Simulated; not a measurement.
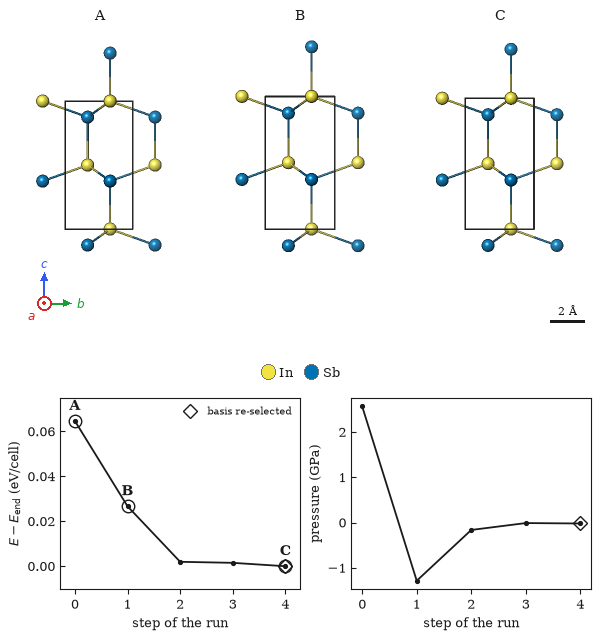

Frames of a relaxation of a crystal of InSb (a generated structure, set up in P6_3mc), marked on the history of the run. The picture is a ball-and-stick view of the cell of the calculation, seen along the a axis.

Case: As → Sb on all its sites, cell and atoms relaxed.

The calculation used an electronic-structure code, DFT PBE, scalar-relativistic, plane waves, PAW. Settings: plane-wave cutoff 420 eV; k-point mesh 12 × 12 × 6; occupations gaussian; smearing width 0.1 eV; no spin polarisation; cell and atoms relaxed; force threshold 0.01 eV/Å; at most 60 steps.

### Describe the path.

Over 3 accepted moves (4 points after the start) the energy falls by 64.7 meV per cell of the calculation. The largest force component goes from 0.016 to 0.002 eV/Å. The pressure goes from 2.56 to −0.02 GPa. At 1 point the geometry stayed and the basis and grid were re-selected for the new cell (energy shift of 1.5 meV per cell of the calculation at most each time). The atoms keep their places relative to the cell (all moves are under 0.005 Å). Cell: a = b 4.588 → 4.680 Å (+2.0 %), c 7.540 → 7.702 Å (+2.2 %). Volume +6.3 %. Some distances before and after: In–Sb 2.824 → 2.883 Å, In–Sb 2.813 → 2.870 Å. The space group stays P6_3mc (No. 186). Energy changes below include the shifts from bases selected anew. From step 0 to 1: volume +10.4 %, energy −38.0 meV per cell of the calculation. From step 1 to 4: volume −3.8 %, energy −26.7 meV per cell of the calculation.

```
step  E − E(0), meV/atom  largest force component, eV/Å  pressure, GPa  volume, Å³/atom                      note
   0                0.00                         0.0155           2.56           34.366                          
   1               -9.50                         0.0247          -1.28           37.955                          
   2              -15.68                         0.0043          -0.16           36.681                          
   3              -15.79                         0.0020          -0.01           36.525                          
   4              -16.17                         0.0020          -0.02           36.525  same geometry, new basis
```

Cost: a run of the PBE cell relaxation behind this (4 atoms in its input) took 3.2 min of wall time on one thread of AMD EPYC 7R43 (Zen 3), with a peak memory of 0.63 GiB. Command: `dft run input.yaml --threads 1 --pin off --max-ram 2560MiB --backend cpu --events-out ev --progress --plain --runs-dir out`. The host was shared, so the time is rough. The program was a development build.
